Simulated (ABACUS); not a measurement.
**ZrSiO$_{4}$: single-point calculation at one volume of an equation of state (part 1 of 3)**

System: ZrSiO$_{4}$ (I4₁/amd, 12 atoms in the cell).
Method: Kohn-Sham DFT of a periodic cell, PBE, PseudoDojo NC SR 0.4.1 PBE standard, no spin polarisation (ABACUS 3.10.1).

The structure derives from an entry of the Crystallography Open Database. It belongs to a series of runs on one base structure; here: volume scaled by 1.04.

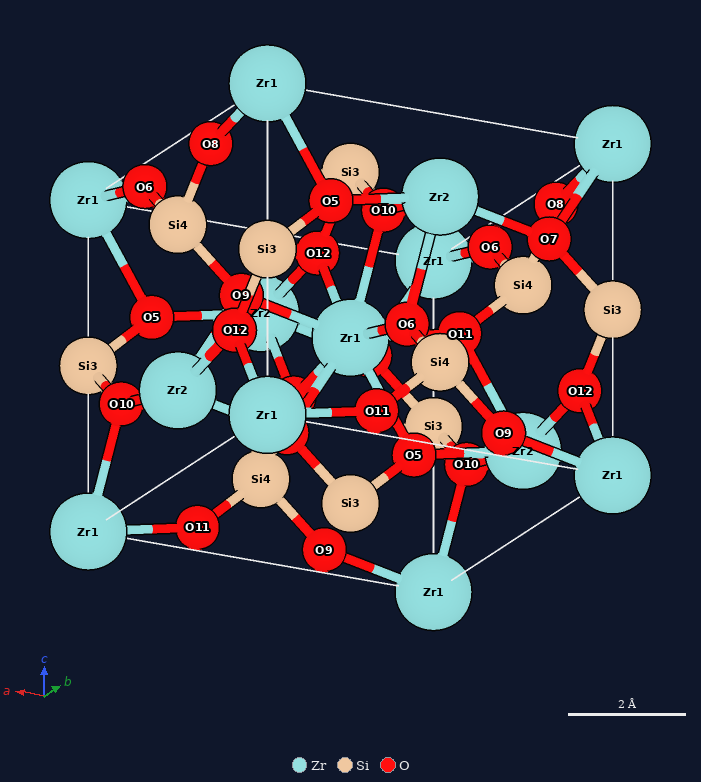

**Figure 1.** The input geometry (ball-and-stick view of the cell 2 times as large as that of the calculation, set on its symmetry axes, seen at an oblique angle; atoms are numbered from 1 in the order of the input).

### Summary

| quantity | value |
| --- | --- |
| outcome | converged |
| space group (tolerance 0.01 Å) | I4₁/amd (141) |
| electrons treated | 80 |
| free energy | −6605.4116 eV |
| Fermi energy | 9.538 eV |
| gap on the k-point mesh | 4.54 eV |
| pressure | −3.01 GPa |
| largest force (length of the vector) | 0.075 eV/Å |
| hardware | 4 threads of Intel Xeon (Granite Rapids), 64 GiB of memory available, shared host |
| wall time | 79 s (CPU time 5.1 min) |
| peak memory | 1.4 GiB |

### Input
```
INPUT_PARAMETERS
suffix              ZrSiO4
calculation         scf
basis_type          pw
pseudo_dir          ./
symmetry            1
dft_functional      pbe
ecutwfc             84
pseudo_rcut         7
nspin               1
nbands              48
ks_solver           dav
smearing_method     fd
smearing_sigma      0.00367493
scf_thr             1e-08
scf_nmax            100
mixing_type         broyden
mixing_beta         0.7
cal_force           1
cal_stress          1
kpar                4
```

### File STRU
```
ATOMIC_SPECIES
Zr 91.2240 Zr.upf
Si 28.0850 Si.upf
O 15.9990 O.upf

LATTICE_CONSTANT
1.8897261246

LATTICE_VECTORS
-3.3469720905 3.3469720905 3.0303597768
3.3469720905 -3.3469720905 3.0303597768
3.3469720905 3.3469720905 -3.0303597768

ATOMIC_POSITIONS
Direct

Zr
0.0
2
0.0000000000 0.0000000000 0.0000000000 1 1 1
0.7500000000 0.2500000000 0.5000000000 1 1 1

Si
0.0
2
0.5000000000 0.5000000000 0.0000000000 1 1 1
0.2500000000 0.7500000000 0.5000000000 1 1 1

O
0.0
8
0.6797000000 0.4958000000 0.8161000000 1 1 1
0.2458000000 0.9297000000 0.3161000000 1 1 1
0.6797000000 0.8636000000 0.1839000000 1 1 1
0.6136000000 0.9297000000 0.6839000000 1 1 1
0.0703000000 0.3864000000 0.3161000000 1 1 1
0.5042000000 0.3203000000 0.1839000000 1 1 1
0.0703000000 0.7542000000 0.6839000000 1 1 1
0.1364000000 0.3203000000 0.8161000000 1 1 1
```

### File KPT
```
K_POINTS
0
Gamma
6 6 6 0 0 0
```

Run as:
```bash
OMP_NUM_THREADS=1 mpirun -np 4 abacus > log
```

### The program's output
```
ABACUS v3.10.1

               Atomic-orbital Based Ab-initio Computation at UStc

 ------------------------------------------------------------------------------------

 READING GENERAL INFORMATION
                           global_out_dir = OUT.ZrSiO4/
                           global_in_card = INPUT
                               pseudo_dir = ./
                              orbital_dir =
                                    DSIZE = 4
                                    GSIZE = 1

 READING UNITCELL INFORMATION
                                    ntype = 3
                  lattice constant (Bohr) = 1.88973
              lattice constant (Angstrom) = 1

 READING ATOM TYPE 1
                               atom label = Zr
                      L=0, number of zeta = 1
                      L=1, number of zeta = 1
                      L=2, number of zeta = 1
             number of atom for this type = 2

 READING ATOM TYPE 2
                               atom label = Si
                      L=0, number of zeta = 1
                      L=1, number of zeta = 1
                      L=2, number of zeta = 1
             number of atom for this type = 2

 READING ATOM TYPE 3
                               atom label = O
                      L=0, number of zeta = 1
                      L=1, number of zeta = 1
                      L=2, number of zeta = 1
             number of atom for this type = 8

                        TOTAL ATOM NUMBER = 12
DIRECT COORDINATES
    atom                   x                   y                   z     mag                  vx                  vy                  vz
taud_Zr1            0.0000000000        0.0000000000        0.0000000000  0.0000        0.0000000000        0.0000000000        0.0000000000
taud_Zr2            0.7500000000        0.2500000000        0.5000000000  0.0000        0.0000000000        0.0000000000        0.0000000000
taud_Si1            0.5000000000        0.5000000000        0.0000000000  0.0000        0.0000000000        0.0000000000        0.0000000000
taud_Si2            0.2500000000        0.7500000000        0.5000000000  0.0000        0.0000000000        0.0000000000        0.0000000000
taud_O1            0.6797000000        0.4958000000        0.8161000000  0.0000        0.0000000000        0.0000000000        0.0000000000
taud_O2            0.2458000000        0.9297000000        0.3161000000  0.0000        0.0000000000        0.0000000000        0.0000000000
taud_O3            0.6797000000        0.8636000000        0.1839000000  0.0000        0.0000000000        0.0000000000        0.0000000000
taud_O4            0.6136000000        0.9297000000        0.6839000000  0.0000        0.0000000000        0.0000000000        0.0000000000
taud_O5            0.0703000000        0.3864000000        0.3161000000  0.0000        0.0000000000        0.0000000000        0.0000000000
taud_O6            0.5042000000        0.3203000000        0.1839000000  0.0000        0.0000000000        0.0000000000        0.0000000000
taud_O7            0.0703000000        0.7542000000        0.6839000000  0.0000        0.0000000000        0.0000000000        0.0000000000
taud_O8            0.1364000000        0.3203000000        0.8161000000  0.0000        0.0000000000        0.0000000000        0.0000000000

                          Volume (Bohr^3) = 916.336
                             Volume (A^3) = 135.787

 Lattice vectors: (Cartesian coordinate: in unit of a_0)
             -3.34697            +3.34697            +3.03036
             +3.34697            -3.34697            +3.03036
             +3.34697            +3.34697            -3.03036
 Reciprocal vectors: (Cartesian coordinate: in unit of 2 pi/a_0)
                   +0           +0.149389           +0.164997
            +0.149389                  +0           +0.164997
            +0.149389           +0.149389                  +0
 The esolver type has been set to : ksdft_pw

                PAO radial cut off (Bohr) = 7

 Read in pseudopotential file is Zr.upf
                     pseudopotential type = NC
          exchange-correlation functional = PBE
                 nonlocal core correction = 1
                        valence electrons = 12
                                     lmax = 2
                           number of zeta = 4
                     number of projectors = 6
                           L of projector = 0
                           L of projector = 0
                           L of projector = 1
                           L of projector = 1
                           L of projector = 2
                           L of projector = 2
                PAO radial cut off (Bohr) = 7

 Read in pseudopotential file is Si.upf
                     pseudopotential type = NC
          exchange-correlation functional = PBE
                 nonlocal core correction = 1
                        valence electrons = 4
                                     lmax = 2
                           number of zeta = 2
                     number of projectors = 6
                           L of projector = 0
                           L of projector = 0
                           L of projector = 1
                           L of projector = 1
                           L of projector = 2
                           L of projector = 2
                PAO radial cut off (Bohr) = 7

 Read in pseudopotential file is O.upf
                     pseudopotential type = NC
          exchange-correlation functional = PBE
                 nonlocal core correction = 1
                        valence electrons = 6
                                     lmax = 2
                           number of zeta = 2
                     number of projectors = 5
                           L of projector = 0
                           L of projector = 0
                           L of projector = 1
                           L of projector = 1
                           L of projector = 2
     initial pseudo atomic orbital number = 60

 SETUP THE ELECTRONS NUMBER
            electron number of element Zr = 12
      total electron number of element Zr = 24
            electron number of element Si = 4
      total electron number of element Si = 8
             electron number of element O = 6
       total electron number of element O = 48
            AUTOSET number of electrons:  = 80
                           occupied bands = 40
                                   NBANDS = 48
                                   NLOCAL = 108

%%%%%%%%%%%%%%%%%%%%%%%%%%%%%%%%%%%%%%%%%%%%%%%%%%%%%%%%%%%%%%%%%%%%%%%%%%%%%%%%%%%%%%%%%%%%%%%%%%%%%%%%%%
 Warning: the number of valence electrons in pseudopotential > 4 for Zr: [Kr] 4d2 5s2
 Pseudopotentials with additional electrons can yield (more) accurate outcomes, but may be less efficient.
 If you're confident that your chosen pseudopotential is appropriate, you can safely ignore this warning.
%%%%%%%%%%%%%%%%%%%%%%%%%%%%%%%%%%%%%%%%%%%%%%%%%%%%%%%%%%%%%%%%%%%%%%%%%%%%%%%%%%%%%%%%%%%%%%%%%%%%%%%%%%

 SETUP THE PLANE WAVE BASIS
 energy cutoff for charge/potential (unit:Ry) = 336
            fft grid for charge/potential = [ 64, 64, 64 ]
                        fft grid division = [ 1, 1, 1 ]
        big fft grid for charge/potential = [ 64, 64, 64 ]
                                     nbxx = 262144
                                     nrxx = 262144

 SETUP PLANE WAVES FOR CHARGE/POTENTIAL
                    number of plane waves = 95225
                         number of sticks = 2733

 PARALLEL PW FOR CHARGE/POTENTIAL
     PROC   COLUMNS(POT)             PW
        1           2733          95225
 --------------- sum -------------------
        1           2733          95225
                            number of |g| = 5130
                                  max |g| = 30.3882
                                  min |g| = 0

----------- Double Check Mixing Parameters Begin ------------
mixing_type: broyden
mixing_beta: 0.7
mixing_gg0: 1
mixing_gg0_min: 0.1
mixing_ndim: 8
----------- Double Check Mixing Parameters End ------------

 LATTICE VECTORS: (CARTESIAN COORDINATE: IN UNIT OF A0)
             -3.34697            +3.34697            +3.03036
             +3.34697            -3.34697            +3.03036
             +3.34697            +3.34697            -3.03036
                       right hand lattice = 1
                                   NORM_A = 5.62028
                                   NORM_B = 5.62028
                                   NORM_C = 5.62028
                           ALPHA (DEGREE) = 106.901
                           BETA  (DEGREE) = 106.901
                           GAMMA (DEGREE) = 114.744

 The lattice vectors have been changed (STRU_SIMPLE.cif)

(for optimal symmetric configuration:)
                             BRAVAIS TYPE = 6
                     BRAVAIS LATTICE NAME = 06. Tetrogonal I (body-centered)
                                    ibrav = 6
                                    IBRAV = 6
                                  BRAVAIS = BODY CENTERED TETROGONAL CELL
                       LATTICE CONSTANT A = 6.69394
                                C/A RATIO = 0.905403
Original cell was already a primitive cell.
                        ROTATION MATRICES = 16
              PURE POINT GROUP OPERATIONS = 8
                   SPACE GROUP OPERATIONS = 16
                                       C2 = 3
                                       C3 = 0
                                       C4 = 0
                                       C6 = 0
                                       S1 = 2
                                       S3 = 0
                                       S4 = 2
                                       S6 = 0
                              POINT GROUP = D_2d
               POINT GROUP IN SPACE GROUP = D_4h

 SETUP K-POINTS
                                    nspin = 1
                   Input type of k points = Monkhorst-Pack(Gamma)
                                   nkstot = 216
                       right hand lattice = 1
(for reciprocal lattice: )
                             BRAVAIS TYPE = 6
                     BRAVAIS LATTICE NAME = 06. Tetrogonal I (body-centered)
                                    ibrav = 6
                       right hand lattice = 1
(for k-lattice: )
                             BRAVAIS TYPE = 6
                     BRAVAIS LATTICE NAME = 06. Tetrogonal I (body-centered)
                                    ibrav = 6
                       right hand lattice = 1
                        ROTATION MATRICES = 16
                               nkstot_ibz = 30
K-POINTS REDUCTION ACCORDING TO SYMMETRY
     IBZ    DIRECT_X    DIRECT_Y    DIRECT_Z  WEIGHT  ibz2bz
       1  0.00000000  0.00000000  0.00000000  0.0046       0
       2 -0.16666667  0.00000000  0.16666667  0.0370       1
       3 -0.33333333  0.00000000  0.33333333  0.0370       2
       4  0.50000000  0.00000000  0.50000000  0.0185       3
       5 -0.16666667 -0.16666667  0.33333333  0.0370       7
       6  0.33333333  0.16666667  0.50000000  0.0741       8
       7  0.50000000  0.16666667  0.33333333  0.0741       9
       8 -0.33333333  0.16666667  0.16666667  0.0741      10
       9 -0.16666667  0.16666667  0.00000000  0.0185      11
      10  0.33333333  0.33333333  0.33333333  0.0370      14
      11  0.50000000  0.33333333  0.16666667  0.0741      15
      12 -0.33333333  0.33333333  0.00000000  0.0185      16
      13  0.50000000  0.50000000  0.00000000  0.0093      21
      14  0.50000000  0.16666667  0.16666667  0.0370      43
      15  0.33333333  0.16666667  0.33333333  0.0370      44
      16 -0.16666667  0.16666667  0.16666667  0.0185      47
      17  0.33333333  0.33333333  0.16666667  0.0185      50
      18 -0.33333333  0.33333333  0.16666667  0.0370      52
      19 -0.33333333  0.16666667  0.33333333  0.0370      53
      20  0.50000000  0.50000000  0.16666667  0.0185      57
      21  0.50000000  0.33333333  0.33333333  0.0741      58
      22  0.50000000  0.16666667  0.50000000  0.0370      59
      23  0.33333333  0.33333333  0.50000000  0.0370      64
      24  0.33333333  0.16666667 -0.33333333  0.0370      65
      25  0.16666667  0.16666667 -0.16666667  0.0093      71
      26 -0.33333333  0.33333333  0.33333333  0.0185      88
      27  0.50000000  0.50000000  0.33333333  0.0185      93
      28  0.50000000  0.33333333  0.50000000  0.0370      94
      29  0.33333333  0.33333333 -0.33333333  0.0093     100
      30  0.50000000  0.50000000  0.50000000  0.0046     129

                               nkstot now = 30
[... K-POINTS DIRECT COORDINATES: 30 rows ...]

           k-point number in this process = 8
       minimum distributed K point number = 7
[... stars of the k points ...]

[... K-POINTS CARTESIAN COORDINATES: 8 rows ...]

[... K-POINTS DIRECT COORDINATES: 8 rows ...]

 SETUP PLANE WAVES FOR WAVE FUNCTIONS
     energy cutoff for wavefunc (unit:Ry) = 84
              fft grid for wave functions = [ 64, 64, 64 ]
                    number of plane waves = 14561
                         number of sticks = 783

 PARALLEL PW FOR WAVE FUNCTIONS
     PROC   COLUMNS(POT)             PW
        1            783          14561
 --------------- sum -------------------
        1            783          14561

 SETUP NONLOCAL PSEUDOPOTENTIALS IN PLANE WAVE BASIS
 Zr non-local projectors:
 projector 1 L=0
 projector 2 L=0
 projector 3 L=1
 projector 4 L=1
 projector 5 L=2
 projector 6 L=2
 Si non-local projectors:
 projector 1 L=0
 projector 2 L=0
 projector 3 L=1
 projector 4 L=1
 projector 5 L=2
 projector 6 L=2
 O non-local projectors:
 projector 1 L=0
 projector 2 L=0
 projector 3 L=1
 projector 4 L=1
 projector 5 L=2
      TOTAL NUMBER OF NONLOCAL PROJECTORS = 176

 Init Non-Local PseudoPotential table :
 Init Non-Local-Pseudopotential done.

                                     npwx = 11993

 Make real space PAO into reciprocal space.
       max mesh points in Pseudopotential = 701
     dq(describe PAO in reciprocal space) = 0.01
                                    max q = 1104

 number of pseudo atomic orbitals for Zr is 4
WARNING: norm of atomic wavefunction # 3 of atomic type Zr is 0.998037, renormalized
WARNING: norm of atomic wavefunction # 4 of atomic type Zr is 0.987662, renormalized

 number of pseudo atomic orbitals for Si is 2
WARNING: norm of atomic wavefunction # 1 of atomic type Si is 0.999875, renormalized
WARNING: norm of atomic wavefunction # 2 of atomic type Si is 0.996128, renormalized

 number of pseudo atomic orbitals for O is 2
WARNING: norm of atomic wavefunction # 2 of atomic type O is 0.999977, renormalized

 -------------------------------------------
 SELF-CONSISTENT
 -------------------------------------------
                                 init_chg = atomic

 PW ALGORITHM --------------- ION=   1  ELEC=   1--------------------------------

 Density error is 3.53985789103
                          Error Threshold = 0.01
----------------------------------------------------------
     Energy           Rydberg                 eV
----------------------------------------------------------
 E_KohnSham     -484.0801041352      -6586.2477046714
 E_Harris       -469.8228966527      -6392.2684453416
 E_Fermi        0.6218851984         8.4611821995
----------------------------------------------------------

 PW ALGORITHM --------------- ION=   1  ELEC=   2--------------------------------

 Density error is 3.016885381
                          Error Threshold = 0.00442482236379
----------------------------------------------------------
     Energy           Rydberg                 eV
----------------------------------------------------------
 E_KohnSham     -484.7843795050      -6595.8298626629
 E_Harris       -497.0291701625      -6762.4287864217
 E_Fermi        0.7642645669         10.3983528894
----------------------------------------------------------

 PW ALGORITHM --------------- ION=   1  ELEC=   3--------------------------------

 Density error is 0.0867758518083
                          Error Threshold = 0.00377110672625
----------------------------------------------------------
     Energy           Rydberg                 eV
----------------------------------------------------------
 E_KohnSham     -485.4676890076      -6605.1267653948
 E_Harris       -485.1575666200      -6600.9073338467
 E_Fermi        0.7313137220         9.9500336447
----------------------------------------------------------
```
